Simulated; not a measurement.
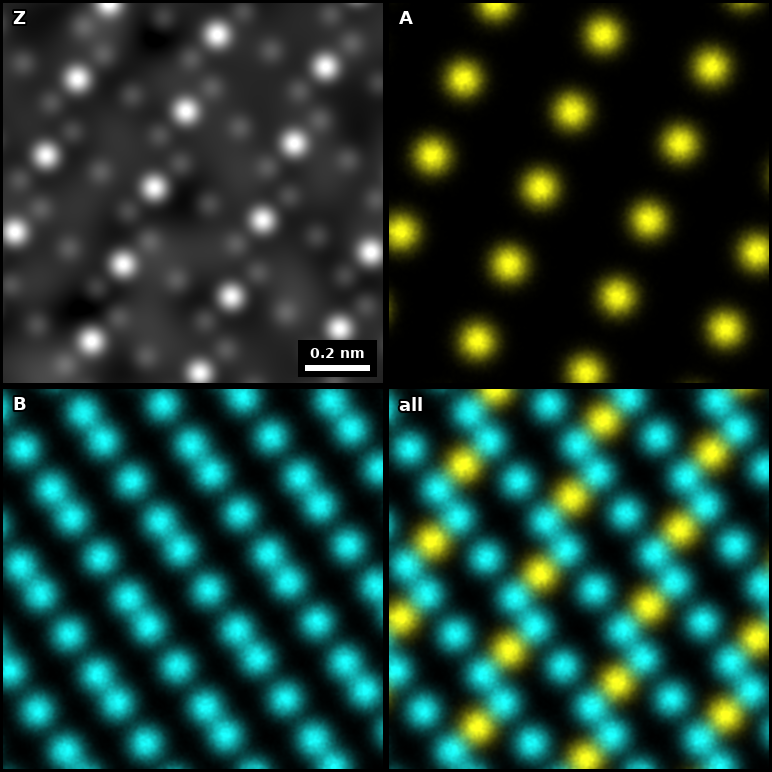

CrF3 (R-3c, No. 167) along [100]. Panel Z: Simulation: incoherent imaging, intensity Z^1.7 per atom, probe width 0.64 Å, thin sample. The display is stretched by a gamma of 0.8; percentages refer to the linear signal. The speckle of an amorphous layer was added. The other panels are simulated element maps (the number of atoms of one element along the beam, blurred by 0.9 Å, with counting noise; each on its own scale, no channelling); the last overlays them. Structure: a calculation's starting geometry.

```yaml
crystal:
  lattice:
    - [4.85930, 0.00000, 0.00000]
    - [-2.42965, 4.20828, 0.00000]
    - [0.00000, 0.00000, 13.23291]
  atoms:
    - { symbol: Cr, position: [0.33333, 0.66667, 0.16667] }
    - { symbol: Cr, position: [0.00000, 0.00000, 0.00000] }
    - { symbol: F, position: [0.30047, 0.33333, 0.08333] }
    - { symbol: F, position: [0.66667, 0.96713, 0.08333] }
    - { symbol: F, position: [0.03287, 0.69953, 0.08333] }
    - { symbol: F, position: [0.36620, 0.00000, 0.25000] }
    - { symbol: F, position: [0.00000, 0.36620, 0.25000] }
    - { symbol: F, position: [0.63380, 0.63380, 0.25000] }
    - { symbol: Cr, position: [0.00000, 0.00000, 0.50000] }
    - { symbol: Cr, position: [0.66667, 0.33333, 0.33333] }
    - { symbol: F, position: [0.96713, 0.66667, 0.41667] }
    - { symbol: F, position: [0.33333, 0.30047, 0.41667] }
    - { symbol: F, position: [0.69953, 0.03287, 0.41667] }
    - { symbol: F, position: [0.03287, 0.33333, 0.58333] }
    - { symbol: F, position: [0.66667, 0.69953, 0.58333] }
    - { symbol: F, position: [0.30047, 0.96713, 0.58333] }
    - { symbol: Cr, position: [0.66667, 0.33333, 0.83333] }
    - { symbol: Cr, position: [0.33333, 0.66667, 0.66667] }
    - { symbol: F, position: [0.63380, 0.00000, 0.75000] }
    - { symbol: F, position: [0.00000, 0.63380, 0.75000] }
    - { symbol: F, position: [0.36620, 0.36620, 0.75000] }
    - { symbol: F, position: [0.69953, 0.66667, 0.91667] }
    - { symbol: F, position: [0.33333, 0.03287, 0.91667] }
    - { symbol: F, position: [0.96713, 0.30047, 0.91667] }
```

Question: Which element does each lettered map show?

Answer: A: Cr, B: F. The projected cell (4.21 × 4.63 Å, 108°) holds 8 columns: 6 of F and 2 of Cr. No column is shared by two of the mapped elements.

Cost: the calculation behind this (8 atoms in its input) took 7.2 s of wall time on 2 threads (processor not recorded). The program was a development build.
